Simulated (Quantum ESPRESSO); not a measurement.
CdS: band-structure run (part 2 of 2)

Continued. System: CdS (2 atoms in the cell). Method: Kohn-Sham DFT of a periodic cell, LDA, GBRV 1.5 LDA, no spin polarisation (Quantum ESPRESSO 7.5); cutoff 612.26 eV, 8×8×8 k-mesh, fermi-dirac of 0.05 eV. The structure derives from a Materials Project entry.

Geometry of the input (Å; fractional positions):
```
0.0000  2.7532  2.7532
2.7532  0.0000  2.7532
2.7532  2.7532  0.0000
Cd 0.0000  0.0000  0.0000
S  0.5000  0.5000  0.5000
```

**Output, continued**
```
     iteration #  5     ecut=    45.00 Ry     beta= 0.50
     Davidson diagonalization with overlap
     ethr =  3.38E-07,  avg # of iterations =  6.7

     negative rho (up, down):  1.893E-02 0.000E+00

     total energy              =    -138.68192587 Ry
     estimated scf accuracy    <       0.00000193 Ry

     iteration #  6     ecut=    45.00 Ry     beta= 0.50
     Davidson diagonalization with overlap
     ethr =  1.07E-08,  avg # of iterations =  6.1

     negative rho (up, down):  1.894E-02 0.000E+00

     total energy              =    -138.68192773 Ry
     estimated scf accuracy    <       0.00000126 Ry

     iteration #  7     ecut=    45.00 Ry     beta= 0.50
     Davidson diagonalization with overlap
     ethr =  7.01E-09,  avg # of iterations =  2.3

     negative rho (up, down):  1.894E-02 0.000E+00

     total energy              =    -138.68192807 Ry
     estimated scf accuracy    <       0.00000002 Ry

     iteration #  8     ecut=    45.00 Ry     beta= 0.50
     Davidson diagonalization with overlap
     ethr =  1.04E-10,  avg # of iterations =  7.1

     negative rho (up, down):  1.894E-02 0.000E+00

     total energy              =    -138.68192811 Ry
     estimated scf accuracy    <          1.2E-09 Ry

     iteration #  9     ecut=    45.00 Ry     beta= 0.50
     Davidson diagonalization with overlap
     ethr =  6.43E-12,  avg # of iterations =  5.0

     negative rho (up, down):  1.894E-02 0.000E+00

     End of self-consistent calculation

          k = 0.0000 0.0000 0.0000 (  1459 PWs)   bands (ev):

    -5.1196   0.0117   0.0117   0.0141   0.0141   0.0141   6.8162   6.8162
     6.8162   8.1245  16.7159  16.7159  16.7159  18.5572  18.5572

          k = 0.0884 0.0884-0.0884 (  1429 PWs)   bands (ev):

    -4.9881  -0.0336  -0.0336  -0.0005   0.0426   0.0426   5.6040   6.9162
     6.9162   9.3296  15.4183  16.2899  16.2899  17.6434  17.6434

          k = 0.1768 0.1768-0.1768 (  1423 PWs)   bands (ev):

    -4.6354  -0.1401  -0.1401  -0.0556   0.1132   0.1132   4.1316   7.1708
     7.1708  10.6094  14.1469  14.8165  14.8165  18.1387  18.2309

          k = 0.2652 0.2652-0.2652 (  1429 PWs)   bands (ev):

    -4.2119  -0.2419  -0.2419  -0.1650   0.1853   0.1853   3.0813   7.4538
     7.4538  10.9445  13.6730  13.6730  13.8864  18.7327  19.3957

          k =-0.3536-0.3536 0.3536 (  1458 PWs)   bands (ev):

    -4.0047  -0.2827  -0.2827  -0.2419   0.2157   0.2157   2.7035   7.5836
     7.5836  10.8563  13.2483  13.2483  13.9842  19.6099  20.1967

          k = 0.1768 0.0000 0.0000 (  1427 PWs)   bands (ev):

    -4.9506  -0.0829  -0.0087   0.0273   0.0424   0.0424   5.7512   6.6393
     6.6393   9.7524  15.2912  15.6291  16.3556  16.3556  19.7772

          k = 0.2652 0.0884-0.0884 (  1430 PWs)   bands (ev):

    -4.6901  -0.1606  -0.0354  -0.0325   0.0868   0.1198   4.6359   6.5948
     6.8379  10.8018  13.6600  14.7975  15.8199  16.8700  19.3281

          k = 0.3536 0.1768-0.1768 (  1440 PWs)   bands (ev):

    -4.3140  -0.2073  -0.1393  -0.0882   0.1547   0.1945   3.4841   6.8025
     6.9924  11.2734  12.6089  14.7389  14.7707  17.7103  19.9205

          k =-0.2652-0.4419 0.4419 (  1444 PWs)   bands (ev):

    -4.0414  -0.2289  -0.1809  -0.1753   0.2152   0.2221   2.8648   6.8173
     7.1751  11.3667  12.2063  13.9176  15.1036  18.7682  20.3556

          k =-0.1768-0.3536 0.3536 (  1434 PWs)   bands (ev):

    -4.0954  -0.2550  -0.2217  -0.1048   0.1891   0.2314   3.0067   6.4934
     7.5088  11.6233  12.3313  13.6261  14.9687  19.1320  19.4132

          k =-0.0884-0.2652 0.2652 (  1427 PWs)   bands (ev):

    -4.4285  -0.2078  -0.1662  -0.0448   0.1194   0.1889   3.8096   6.2872
     7.5597  11.4826  13.1322  14.1101  14.6412  17.8355  19.3537

          k = 0.0000-0.1768 0.1768 (  1432 PWs)   bands (ev):

    -4.7889  -0.1165  -0.0735  -0.0150   0.0586   0.1101   4.8615   6.4320
     7.2957  10.4045  14.6679  14.9205  15.3092  17.0791  18.8468

          k = 0.3536 0.0000 0.0000 (  1427 PWs)   bands (ev):

    -4.5717  -0.1253  -0.0637   0.0652   0.1244   0.1244   4.8088   6.1715
     6.1715  10.3705  13.8648  14.4770  16.5496  16.5496  20.3556

          k = 0.4419 0.0884-0.0884 (  1430 PWs)   bands (ev):

    -4.3409  -0.0847  -0.0190   0.0113   0.1975   0.2047   4.0315   6.0486
     6.0854   9.7374  13.9310  14.6352  16.3314  17.3651  20.8089

          k =-0.1768-0.5303 0.5303 (  1439 PWs)   bands (ev):

    -4.1206  -0.0966  -0.0905   0.0448   0.2394   0.3348   3.3319   5.5694
     6.3710   9.9437  13.5529  15.3471  15.4897  18.1962  20.8066

          k =-0.0884-0.4419 0.4419 (  1444 PWs)   bands (ev):

    -4.0468  -0.1806  -0.1296   0.0301   0.2125   0.3666   3.3030   5.0845
     6.9138  10.6736  13.3146  14.6467  15.3219  19.0547  19.3624

          k = 0.0000-0.3536 0.3536 (  1428 PWs)   bands (ev):

    -4.1787  -0.2233  -0.1765  -0.0101   0.1585   0.2835   3.6254   5.2732
     7.4378  11.7479  12.7305  14.0836  14.6428  18.2257  20.8507

          k = 0.5303-0.0000 0.0000 (  1431 PWs)   bands (ev):

    -4.2884  -0.1187   0.1033   0.2294   0.2294   0.3475   4.0050   5.6622
     5.6622   8.3507  13.7882  15.9409  17.5577  17.5577  21.1612

          k =-0.0884-0.6187 0.6187 (  1438 PWs)   bands (ev):

    -4.1895  -0.1196   0.0582   0.2207   0.2639   0.6898   3.6201   5.0216
     5.6991   8.4142  13.7867  16.3052  17.3220  18.1259  21.4470

          k = 0.0000-0.5303 0.5303 (  1448 PWs)   bands (ev):

    -4.0913  -0.0973  -0.0561   0.1424   0.2475   0.6540   3.9574   4.0194
     6.1809   9.4338  14.0032  15.9390  16.0923  17.9478  20.1806

          k =-0.7071 0.0000 0.0000 (  1428 PWs)   bands (ev):

    -4.2156  -0.1415   0.1191   0.2811   0.2811   0.9305   3.3614   5.4417
     5.4417   7.5300  13.5623  17.0391  18.3923  18.3923  21.6993

          k = 0.3536 0.1768 0.0000 (  1432 PWs)   bands (ev):

    -4.4373  -0.1687  -0.0774  -0.0481   0.1295   0.1984   4.1260   5.9058
     7.0270  11.0682  13.1571  14.4204  15.4133  17.2497  20.4299

          k =-0.2652-0.4419 0.6187 (  1438 PWs)   bands (ev):

    -4.1609  -0.1683  -0.1149  -0.0447   0.1905   0.2781   3.4409   5.6710
     6.8658  11.1274  12.7569  14.6896  15.0766  18.2326  20.8171

          k =-0.1768-0.3536 0.5303 (  1440 PWs)   bands (ev):

    -4.0383  -0.2082  -0.0824  -0.0360   0.2265   0.3136   3.0921   5.7466
     6.6225  11.2547  12.4410  14.6959  15.3894  19.2778  19.5590

          k =-0.1768-0.5303 0.7071 (  1436 PWs)   bands (ev):

    -4.1970  -0.0865  -0.0237   0.1099   0.2301   0.4041   3.7721   5.3558
     5.8249   9.4959  14.0948  14.7250  16.5778  18.0751  21.4371

          k =-0.0884-0.4419 0.6187 (  1439 PWs)   bands (ev):

    -4.0842  -0.1127  -0.0500   0.0821   0.2581   0.5984   3.6539   4.7567
     5.6568  10.2126  13.8822  14.9563  15.8355  18.8548  20.4510

          k = 0.0000-0.3536 0.5303 (  1447 PWs)   bands (ev):

    -4.0662  -0.1685  -0.0348   0.0126   0.2328   0.4801   3.6685   4.6477
     6.2103  10.9404  13.2059  14.9483  15.3740  19.1467  19.5253

          k =-0.7071 0.1768-0.0000 (  1428 PWs)   bands (ev):

    -4.1453  -0.1029   0.0117   0.1868   0.2812   0.8272   3.6676   4.9234
     5.1222   8.9676  13.9626  16.2191  16.3657  18.9174  21.3205

          k =-0.7071 0.3536 0.0000 (  1448 PWs)   bands (ev):

    -4.0701  -0.1232   0.0160   0.0160   0.2812   0.7502   4.3872   4.3872
     4.6439  10.7504  13.9987  15.0389  15.0389  20.1481  20.1481

     the Fermi energy is     7.6977 ev

!    total energy              =    -138.68192812 Ry
     estimated scf accuracy    <          1.1E-11 Ry
     smearing contrib. (-TS)   =      -0.00017327 Ry
     internal energy E=F+TS    =    -138.68175485 Ry

     The total energy is F=E-TS. E is the sum of the following terms:
     one-electron contribution =     -23.14630866 Ry
     hartree contribution      =      26.22673444 Ry
     xc contribution           =     -47.37241443 Ry
     ewald contribution        =     -94.38976620 Ry

     convergence has been achieved in   9 iterations

     negative rho (up, down):  1.894E-02 0.000E+00

     Forces acting on atoms (cartesian axes, Ry/au):

     atom    1 type  1   force =    -0.00000000   -0.00000000    0.00000000
     atom    2 type  2   force =    -0.00000000    0.00000000   -0.00000000

     Total force =     0.000000     Total SCF correction =     0.000000

     Computing stress (Cartesian axis) and pressure

     negative rho (up, down):  1.894E-02 0.000E+00
          total   stress  (Ry/bohr**3)                   (kbar)     P=      -65.20
  -0.00044320   0.00000000   0.00000000          -65.20        0.00        0.00
   0.00000000  -0.00044320  -0.00000000            0.00      -65.20       -0.00
  -0.00000000  -0.00000000  -0.00044320           -0.00       -0.00      -65.20

=------------------------------------------------------------------------------=
   JOB DONE.
=------------------------------------------------------------------------------=
```

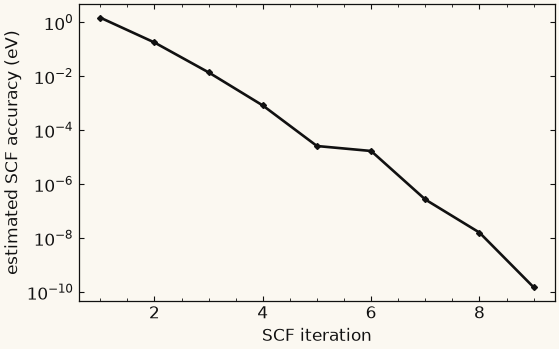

Convergence of the self-consistent field: estimated SCF accuracy against the iteration. The field takes 9 iterations in all.

**Results in brief**

```json
{"quantity": "outcome", "value": "converged"}
{"quantity": "space group (tolerance 0.01 Å)", "value": "Fm-3m (225)"}
{"quantity": "electrons treated", "value": "18"}
{"quantity": "free energy", "value": "−1886.8638 eV"}
{"quantity": "Fermi energy of the self-consistent step", "value": "7.698 eV"}
{"quantity": "gap on the k-point mesh", "value": "none (metallic)"}
{"quantity": "pressure", "value": "−6.52 GPa"}
{"quantity": "largest force (length of the vector)", "value": "under 0.001 eV/Å"}
{"quantity": "wall time", "value": "22 s (CPU time 43 s)"}
{"quantity": "peak memory", "value": "0.22 GiB"}
```

Further notes kept with the run: eigenvalues not converged. Notes on the run: negative rho. The cell is under a tension of 6.5 GPa at this level, so it is not at its volume of zero pressure.

Hardware: 2 MPI ranks of Intel Xeon 6975P-C (Granite Rapids). The host was shared with other jobs.
